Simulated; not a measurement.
Single-point calculation of Ga$_{2}$AsP (part 1 of 2)

- system: Ga$_{2}$AsP (R3m, 48 atoms in the cell)
- method: DFT PBE, scalar-relativistic, plane waves, PAW, no spin polarisation

The structure derives from a Materials Project entry. It belongs to a series of runs on one base structure; here: the perfect crystal in a cell of 48 atoms.

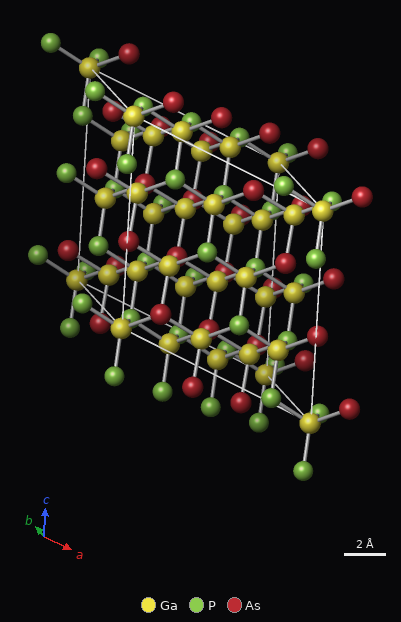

**Figure 1.** The input geometry (ball-and-stick view of the cell of the calculation, seen slightly off an axis; bonded neighbours outside the cell are drawn too). An atom can appear more than once, as a periodic image.

## Key numbers

```json
{"quantity": "outcome", "value": "converged"}
{"quantity": "space group (tolerance 0.01 Å)", "value": "R3m (160)"}
{"quantity": "electrons treated", "value": "552"}
{"quantity": "free energy", "value": "−158152.5110 eV"}
{"quantity": "Fermi energy", "value": "7.759 eV"}
{"quantity": "gap on the k-point mesh", "value": "1.36 eV"}
{"quantity": "pressure", "value": "0.01 GPa"}
{"quantity": "largest force (length of the vector)", "value": "0.014 eV/Å"}
{"quantity": "hardware", "value": "4 threads of Intel Xeon @ 2.90GHz (Ice Lake), 192 GiB of memory available, shared host"}
{"quantity": "wall time", "value": "64 s (CPU time 4 min)"}
{"quantity": "peak memory", "value": "6 GiB"}
```

## Input
```yaml
crystal:
  lattice:
    - [5.9644925125, -5.7393355961, 6.4980656013]
    - [5.9644925125, 5.7393355961, -6.4980656013]
    - [-5.9644925125, 8.0350698346, 6.4980656014]
  atoms:
    - { symbol: Ga, position: [0.4961973464, 0.7506337756, 0.246831122] }
    - { symbol: Ga, position: [0.8295306798, 0.0839671089, 0.246831122] }
    - { symbol: Ga, position: [0.3295306798, 0.8339671089, 0.496831122] }
    - { symbol: Ga, position: [0.6628640131, 0.1673004423, 0.496831122] }
    - { symbol: Ga, position: [0.1628640131, 0.9173004423, 0.746831122] }
    - { symbol: Ga, position: [0.4961973464, 0.2506337756, 0.746831122] }
    - { symbol: Ga, position: [0.9961973464, 0.0006337756, 0.996831122] }
    - { symbol: Ga, position: [0.1628640131, 0.4173004423, 0.246831122] }
    - { symbol: Ga, position: [0.9961973464, 0.5006337756, 0.496831122] }
    - { symbol: Ga, position: [0.8295306798, 0.5839671089, 0.746831122] }
    - { symbol: Ga, position: [0.3295306798, 0.3339671089, 0.996831122] }
    - { symbol: Ga, position: [0.6628640131, 0.6673004423, 0.996831122] }
    - { symbol: Ga, position: [0.7539528338, 0.8743411944, 0.6282940282] }
    - { symbol: Ga, position: [0.0872861671, 0.2076745277, 0.6282940282] }
    - { symbol: Ga, position: [0.5872861671, 0.9576745277, 0.8782940282] }
    - { symbol: Ga, position: [0.9206195005, 0.291007861, 0.8782940282] }
    - { symbol: Ga, position: [0.4206195005, 0.041007861, 0.1282940282] }
    - { symbol: Ga, position: [0.7539528338, 0.3743411944, 0.1282940282] }
    - { symbol: Ga, position: [0.2539528338, 0.1243411944, 0.3782940282] }
    - { symbol: Ga, position: [0.4206195005, 0.541007861, 0.6282940282] }
    - { symbol: Ga, position: [0.2539528338, 0.6243411944, 0.8782940282] }
    - { symbol: Ga, position: [0.0872861671, 0.7076745277, 0.1282940282] }
    - { symbol: Ga, position: [0.5872861671, 0.4576745277, 0.3782940282] }
    - { symbol: Ga, position: [0.9206195005, 0.791007861, 0.3782940282] }
    - { symbol: P, position: [0.9375706999, 0.8437382167, 0.7813089166] }
    - { symbol: P, position: [0.2709040332, 0.17707155, 0.7813089166] }
    - { symbol: P, position: [0.7709040332, 0.92707155, 0.0313089166] }
    - { symbol: P, position: [0.1042373665, 0.2604048834, 0.0313089166] }
    - { symbol: P, position: [0.6042373665, 0.0104048834, 0.2813089166] }
    - { symbol: P, position: [0.9375706999, 0.3437382167, 0.2813089166] }
    - { symbol: P, position: [0.4375706999, 0.0937382167, 0.5313089166] }
    - { symbol: P, position: [0.6042373665, 0.5104048834, 0.7813089166] }
    - { symbol: P, position: [0.4375706999, 0.5937382167, 0.0313089166] }
    - { symbol: P, position: [0.2709040332, 0.67707155, 0.2813089166] }
    - { symbol: P, position: [0.7709040332, 0.42707155, 0.5313089166] }
    - { symbol: P, position: [0.1042373665, 0.7604048834, 0.5313089166] }
    - { symbol: As, position: [0.1872791049, 0.9687868159, 0.1560659207] }
    - { symbol: As, position: [0.5206124382, 0.3021201492, 0.1560659207] }
    - { symbol: As, position: [0.0206124382, 0.0521201492, 0.4060659207] }
    - { symbol: As, position: [0.3539457715, 0.3854534825, 0.4060659207] }
    - { symbol: As, position: [0.8539457715, 0.1354534825, 0.6560659207] }
    - { symbol: As, position: [0.1872791049, 0.4687868159, 0.6560659207] }
    - { symbol: As, position: [0.6872791049, 0.2187868159, 0.9060659207] }
    - { symbol: As, position: [0.8539457715, 0.6354534825, 0.1560659207] }
    - { symbol: As, position: [0.6872791049, 0.7187868159, 0.4060659207] }
    - { symbol: As, position: [0.5206124382, 0.8021201492, 0.6560659207] }
    - { symbol: As, position: [0.0206124382, 0.5521201492, 0.9060659207] }
    - { symbol: As, position: [0.3539457715, 0.8854534825, 0.9060659207] }
basis:
  ecutwfc: 420
  xc_grid: 2
kpoints:
  mp_grid: { grid: [2, 2, 2], shift: [0.5, 0.5, 0.5] }
hamiltonian:
  xc: pbe
scf:
  occupations: { method: gaussian, width: 0.01 }
output:
  forces: true
  stress: true
  eigenvalues: true
  write_density: true
  write_potential: true
  elf: true
  volumetric_format: npy
```

Command:
```bash
dft run input.yaml --threads 4 --pin off --max-ram 10240MiB --backend cpu --events-out ev --progress --plain --runs-dir out
```

## Log
```
Engine: dft, x86_64-unknown-linux-gnu
Pseudopotentials: kind: paw
Pseudopotential: Ga, paw, valence charge 13, recommended cutoff 420 eV (normal), Ga.paw
Pseudopotential: P, paw, valence charge 5, recommended cutoff 420 eV (normal), P.paw
Pseudopotential: As, paw, valence charge 15, recommended cutoff 420 eV (normal), As.paw
Functional definition: PBE
  parameter kappa = 0.804
  parameter beta = 0.06672455060314922
  exchange = pbe_x(kappa = kappa, mu = beta*pi^2/3)
  correlation = pbe_c(beta = beta)
Crystal: 48 atoms, lattice volume = 1067.728 Å³
Basis set: ecut = 420 eV, 20869 PW (Γ), exchange–correlation on 144×144×160 points (8 copies of the dense FFT grid, shifted against one another)
Bands: 332, of which v1, the nominal top of the filled ones, is band 276 counted from 1 (275 counted from 0)
Symmetry: 24 space group operations
Space group: R3m (ITA 160), of the structure as read, at distance tolerance 1.0e-4 Å
k-points: 4 of 8 (time reversal used)
Non-local potential: Ga, projectors of the file, l = 0: 2, l = 1: 2, l = 2: 3, l = 3: 1
Non-local potential: P, projectors of the file, l = 0: 2, l = 1: 2, l = 2: 2
Non-local potential: As, projectors of the file, l = 0: 2, l = 1: 2, l = 2: 3, l = 3: 1
PAW form: soft (Blöchl's): semilocal exchange-correlation on the pseudo side does not see the compensation charge
PAW one-centre angular grid: Ga, 590 points (default); XC on 64 Gauss nodes
PAW one-centre angular grid: P, 110 points (default); XC on 64 Gauss nodes
PAW one-centre angular grid: As, 590 points (default); XC on 64 Gauss nodes
Initial density: superposition of atomic densities (neutral atoms: chi_scale 0, normalization atom), corrected by the library's trained network
Initial wavefunctions: pseudopotential atomic-orbital guess
Functional: x = pbe(κ = 0.804, μ = 0.2195149727645171), c = pbe(β = 0.06672455060314922)
SCF iter   1: F=—  HF=-158152.551877 eV  |F-HF|=—  |Δ(HF+E_count)|=         —  Δρ=1.60e-3  dr2=4.94e-2  ethr=1.77e-3  ⟨swp⟩=6.8  Hψ=5047  notcnv=0  defer=32
preconditioner: auto → Resta (q_TF=auto, 2.444 Å⁻¹)  ε∞=3.9  [insulator: Δε(μ)=1.355 eV  Ē_g=13.974 eV  σ=0.010 eV  W_gap=1.00  n_scr=262 (ndim 8)  ℏωp=23.6 eV  f_vac=0.052  D(μ)=0.00/eV (n_scr^D=0)  ε∞_Penn≈3.9]
SCF iter   2: F=—  HF=-158152.510419 eV  |F-HF|=—  |Δ(HF+E_count)|=   4.15e-2  Δρ=9.73e-4  dr2=1.37e-2  ethr=8.94e-6  ⟨swp⟩=3.0  Hψ=2479  notcnv=0  defer=203
SCF iter   3: F=—  HF=-158152.510399 eV  |F-HF|=—  |Δ(HF+E_count)|=   2.02e-5  Δρ=4.62e-4  dr2=3.25e-3  ethr=2.48e-6  ⟨swp⟩=2.0  Hψ=2010  notcnv=0  defer=203
SCF iter   4: F=—  HF=-158152.510602 eV  |F-HF|=—  |Δ(HF+E_count)|=   2.03e-4  Δρ=1.82e-4  dr2=4.80e-4  ethr=5.89e-7  ⟨swp⟩=2.0  Hψ=2005  notcnv=0  defer=203
SCF iter   5: F=—  HF=-158152.511082 eV  |F-HF|=—  |Δ(HF+E_count)|=   4.80e-4  Δρ=5.24e-5  dr2=3.14e-5  ethr=8.69e-8  ⟨swp⟩=2.0  Hψ=1989  notcnv=0  defer=203
SCF iter   6: F=—  HF=-158152.510956 eV  |F-HF|=—  |Δ(HF+E_count)|=   1.26e-4  Δρ=1.12e-5  dr2=1.46e-6  ethr=5.69e-9  ⟨swp⟩=2.8  Hψ=2250  notcnv=0  defer=203
SCF iter   7: F=—  HF=-158152.510958 eV  |F-HF|=—  |Δ(HF+E_count)|=   1.75e-6  Δρ=5.33e-6  dr2=3.45e-7  ethr=2.64e-10  ⟨swp⟩=3.0  Hψ=2425  notcnv=0  defer=203
SCF iter   8: F=-158152.510958 eV  HF=-158152.510958 eV  |F-HF|=8.29e-9  |Δ(HF+E_count)|=   5.53e-8  Δρ=1.27e-6  dr2=2.55e-8  ethr=1.81e-11  ⟨swp⟩=17.0  Hψ=11664  notcnv=0
SCF 1 converged in 8 iterations: F = -158152.510958 eV  dr2 = 2.55e-8
  greatest PAW one-centre occupation: 0.999 electrons in one spin orbital (limit 2), on the As atom at site 47 (counted from 0), in its partial waves of l = 2
```

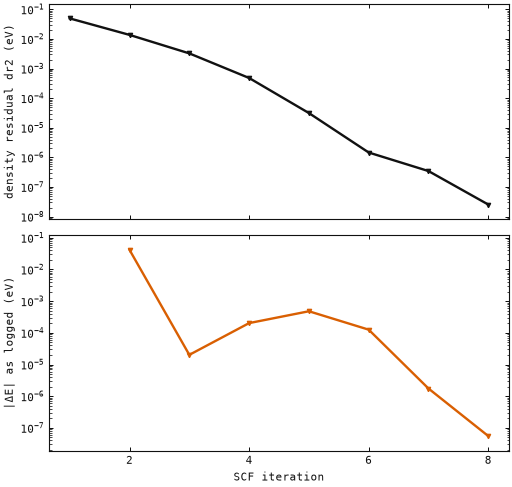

**Figure 2.** Convergence of the self-consistent field: density residual dr2 and size of the energy change against the SCF iteration. The residual falls at every step.

```
SCF converged after 8 iterations
Free energy (F): -158152.510958 eV
Harris-Foulkes:  -158152.510958 eV  (|F-HF|=8.29e-9)
Internal energy: -158152.510958 eV  (E = F + TS)
E sigma→0 (E₀):  -158152.510958 eV
Fermi energy:    7.758805 eV
--- Per-component energies (eV) ---
  E_band       = -4696.479887
  E_kinetic    = 4841.569461
  E_local      = -77490.267186  (includes V_loc(G=0)·N_el)
  E_nonlocal   = 2556.183415
  E_hartree    = 37823.899384
  E_xc         = -3337.046898
  E_vxc        = -3059.738107  (∫ρ·V_xc dr)
  E_paw        = -76596.388571  (= ΣΔE_a)
  E_vpaw       = -7192.038676  (= ΣTr[D̂ρ^β])
  E_aug_tail   = -0.002178  (compensation charges beyond the density's cutoff)
  E_ewald      = -45950.458385
  E_smearing   = -0.000000  (= −TS)
  E_closure    = -0.000000  (closes the sum)
  Σ components = -158152.510958   (vs F -158152.510958, Δ=0.00e0)
--- Forces (eV/Å), atoms counted from 1 ---
  atom   1  Ga     0.00000000    -0.01036103     0.00691803
  atom   2  Ga     0.00000000    -0.01036103     0.00691803
  atom   3  Ga    -0.00000000    -0.01036103     0.00691803
  atom   4  Ga     0.00000000    -0.01036103     0.00691803
  atom   5  Ga    -0.00000000    -0.01036103     0.00691803
  atom   6  Ga    -0.00000000    -0.01036103     0.00691803
  atom   7  Ga     0.00000000    -0.01036103     0.00691803
  atom   8  Ga    -0.00000000    -0.01036103     0.00691803
  atom   9  Ga     0.00000000    -0.01036103     0.00691803
  atom  10  Ga     0.00000000    -0.01036103     0.00691803
  atom  11  Ga    -0.00000000    -0.01036103     0.00691803
  atom  12  Ga    -0.00000000    -0.01036103     0.00691803
  atom  13  Ga     0.00000000    -0.01303411     0.00586971
  atom  14  Ga     0.00000000    -0.01303411     0.00586971
  atom  15  Ga     0.00000000    -0.01303411     0.00586971
  atom  16  Ga    -0.00000000    -0.01303411     0.00586971
  atom  17  Ga     0.00000000    -0.01303411     0.00586971
  atom  18  Ga     0.00000000    -0.01303411     0.00586971
  atom  19  Ga    -0.00000000    -0.01303411     0.00586971
  atom  20  Ga     0.00000000    -0.01303411     0.00586971
  atom  21  Ga     0.00000000    -0.01303411     0.00586971
  atom  22  Ga    -0.00000000    -0.01303411     0.00586971
  atom  23  Ga    -0.00000000    -0.01303411     0.00586971
  atom  24  Ga    -0.00000000    -0.01303411     0.00586971
  atom  25  P      0.00000000     0.01100101    -0.00809484
  atom  26  P     -0.00000000     0.01100101    -0.00809484
  atom  27  P      0.00000000     0.01100101    -0.00809484
  atom  28  P     -0.00000000     0.01100101    -0.00809484
  atom  29  P      0.00000000     0.01100101    -0.00809484
  atom  30  P      0.00000000     0.01100101    -0.00809484
  atom  31  P     -0.00000000     0.01100101    -0.00809484
  atom  32  P      0.00000000     0.01100101    -0.00809484
  atom  33  P      0.00000000     0.01100101    -0.00809484
  atom  34  P     -0.00000000     0.01100101    -0.00809484
  atom  35  P      0.00000000     0.01100101    -0.00809484
  atom  36  P     -0.00000000     0.01100101    -0.00809484
  atom  37  As     0.00000000     0.01239476    -0.00469590
  atom  38  As    -0.00000000     0.01239476    -0.00469590
  atom  39  As     0.00000000     0.01239476    -0.00469590
  atom  40  As    -0.00000000     0.01239476    -0.00469590
  atom  41  As     0.00000000     0.01239476    -0.00469590
  atom  42  As     0.00000000     0.01239476    -0.00469590
  atom  43  As    -0.00000000     0.01239476    -0.00469590
  atom  44  As     0.00000000     0.01239476    -0.00469590
  atom  45  As    -0.00000000     0.01239476    -0.00469590
  atom  46  As    -0.00000000     0.01239476    -0.00469590
  atom  47  As     0.00000000     0.01239476    -0.00469590
  atom  48  As    -0.00000000     0.01239476    -0.00469590
  max |Σ_I F_I| component: 3.60e-5 eV/Å
--- Stress (GPa, compression-positive) ---
        0.128784       0.000000       0.000000
        0.000000      -0.023204       0.031603
        0.000000       0.031603      -0.063158
  P = ⅓ Tr σ = 0.0141 GPa (0.141 kbar)
--- Band table (eV) ---
  k-point 0: bands = ["-27.7074", "-27.7074", "-27.7074", "-27.7074", "-27.7070", "-27.7070", "-27.7070", "-27.7070", "-27.7069", "-27.7069", ... 122 levels left out ..., "-7.3420", "-7.3420", "-7.3417", "-7.3417", "-7.3346", "-7.3346", "-7.3329", "-7.3329", "-7.3324", "-7.3324", "-7.3309", "-7.3309", "-7.3304", "-7.3304", "-7.3298", "-7.3298", "-7.3186", "-7.3186", "-7.3172", "-7.3172", "-7.3167", "-7.3167", "-7.3153", "-7.3153", "-7.2829", "-7.2829", "-7.2817", "-7.2817", "-7.2817",
      "-7.2817", "-7.2816", "-7.2816", "-7.2758", "-7.2758", "-7.2758", "-7.2758", "-7.2705", "-7.2705", "-7.2703", "-7.2703", "-7.2689", "-7.2689", "-7.2687", "-7.2687", "-7.2681", "-7.2681", "-7.2677", "-7.2677", "-4.6748", "-4.6748", "-4.5698", "-4.5698", "-3.6890", "-3.6890", "-3.5494", "-3.5494", "-3.4093", "-3.4093", "-3.4092", "-3.4092", "-3.3574", "-3.3574", "-3.3172", "-3.3172", "-3.0064", "-3.0064", "-2.8189", "-2.8189", "-2.6080",
      "-2.6080", "-2.5731", "-2.5731", "0.6635", "0.6635", "0.7393", "0.7393", "0.9004", "0.9004", "1.0205", "1.0205", "1.0450", "1.0450", "1.3547", "1.3547", "1.5287", "1.5287", "1.6361", "1.6361", "1.7092", "1.7092", "1.7731", "1.7731", "3.7083", "3.7083", "3.7417", "3.7417", "3.8724", "3.8724", "4.0127", "4.0127", "4.1279", "4.1279", "4.1434", "4.1434", "4.1507", "4.1507", "4.1581", "4.1581", "4.4457",
      "4.4457", "4.5031", "4.5031", "4.5826", "4.5826", "4.7001", "4.7001", "4.7881", "4.7881", "4.9039", "4.9039", "5.0863", "5.0863", "5.2322", "5.2322", "5.2914", "5.2914", "5.2945", "5.2945", "5.4540", "5.4540", "5.7129", "5.7129", "5.9452", "5.9452", "5.9623", "5.9623", "6.1367", "6.1367", "6.1781", "6.1781", "6.3258", "6.3258", "6.7541", "6.7541", "9.1360", "9.1360", "9.3444", "9.3444", "9.4155",
      "9.4155", "9.6301", "9.6301", "9.6460", "9.6460", "9.7703", "9.7703", "9.8271", "9.8271", "9.8848", "9.8848", "10.0515", "10.0515", "10.1047", "10.1047", "10.1905", "10.1905", "10.5342", "10.5342", "10.6132", "10.6132", "10.6510", "10.6510", "10.8495", "10.8495", "10.9597", "10.9597", "11.1979", "11.1979", "11.2314", "11.2314", "11.5221", "11.5221", "11.5863", "11.5863", "11.7766", "11.7766", "11.7960", "11.7960", "11.7976",
      "11.7976", "11.9053", "11.9053", "12.0131", "12.0131", "12.3685", "12.3685", "12.4682", "12.4682", "12.4701", "12.4701"]
```
